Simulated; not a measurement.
Take the following structure.

```yaml
crystal:
  lattice:
    - [4.04411, 0.00000, 0.00000]
    - [-2.02205, 3.50230, 0.00000]
    - [0.00000, 0.00000, 38.92504]
  atoms:
    - { symbol: Ge, position: [0.00000, 0.00000, 0.00000] }
    - { symbol: Sb, position: [0.33333, 0.66667, 0.80879] }
    - { symbol: Sb, position: [0.00000, 0.00000, 0.85788] }
    - { symbol: Te, position: [0.66667, 0.33333, 0.76185] }
    - { symbol: Te, position: [0.66667, 0.33333, 0.90482] }
    - { symbol: Te, position: [0.33333, 0.66667, 0.95892] }
    - { symbol: Te, position: [0.00000, 0.00000, 0.70774] }
    - { symbol: Ge, position: [0.66667, 0.33333, 0.33333] }
    - { symbol: Sb, position: [0.00000, 0.00000, 0.14212] }
    - { symbol: Sb, position: [0.66667, 0.33333, 0.19121] }
    - { symbol: Te, position: [0.33333, 0.66667, 0.09518] }
    - { symbol: Te, position: [0.33333, 0.66667, 0.23815] }
    - { symbol: Te, position: [0.00000, 0.00000, 0.29226] }
    - { symbol: Te, position: [0.66667, 0.33333, 0.04108] }
    - { symbol: Ge, position: [0.33333, 0.66667, 0.66667] }
    - { symbol: Sb, position: [0.66667, 0.33333, 0.47546] }
    - { symbol: Sb, position: [0.33333, 0.66667, 0.52454] }
    - { symbol: Te, position: [0.00000, 0.00000, 0.42851] }
    - { symbol: Te, position: [0.00000, 0.00000, 0.57149] }
    - { symbol: Te, position: [0.66667, 0.33333, 0.62559] }
    - { symbol: Te, position: [0.33333, 0.66667, 0.37441] }
```

> Give a crystallographic description of this input.

Formula: GeSb2Te4. It belongs to space group R-3m (No. 166) and has a rhombohedral (trigonal R) lattice. With Z = 3, the cell contains 3 Ge, 6 Sb, 12 Te. Counting contacts within bonding distance, the coordination numbers are Ge 6, Sb 3 and Te 6. Some metal-metal contacts may not be counted.

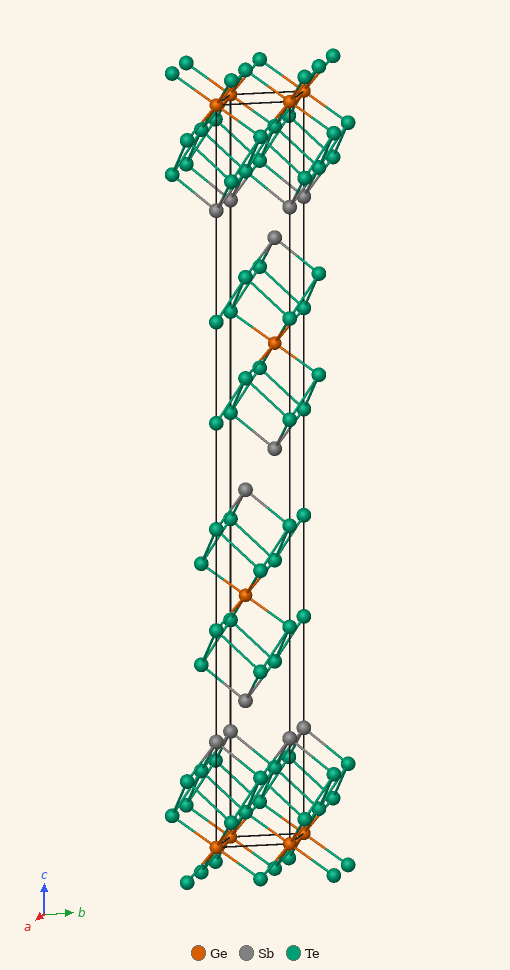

The image is a ball-and-stick drawing of a crystal, viewed slightly off an axis. One conventional unit cell is framed, with atoms on its boundary repeated. Some neighbours outside the box are added.

The structure was taken from a structure listed in the Materials Project. It was relaxed at fixed volume with DFT PBEsol, scalar-relativistic, plane waves, PAW.

At this level of theory the run's own cell isn't at rest (compressed, at 6 GPa), so its distances can differ from those at equilibrium, the more so the softer the solid.

Cost: the PBEsol fixed-volume relaxation behind this (7 atoms in its input) took 2.1 min on 2 threads of AMD EPYC 9R45 (Zen 5), with a peak memory of 1.7 GiB. The command was `dft run input.yaml --threads 2 --pin off --max-ram 5120MiB --backend cpu --events-out ev --progress --plain --runs-dir out`. The host was shared, and the program was a development build.
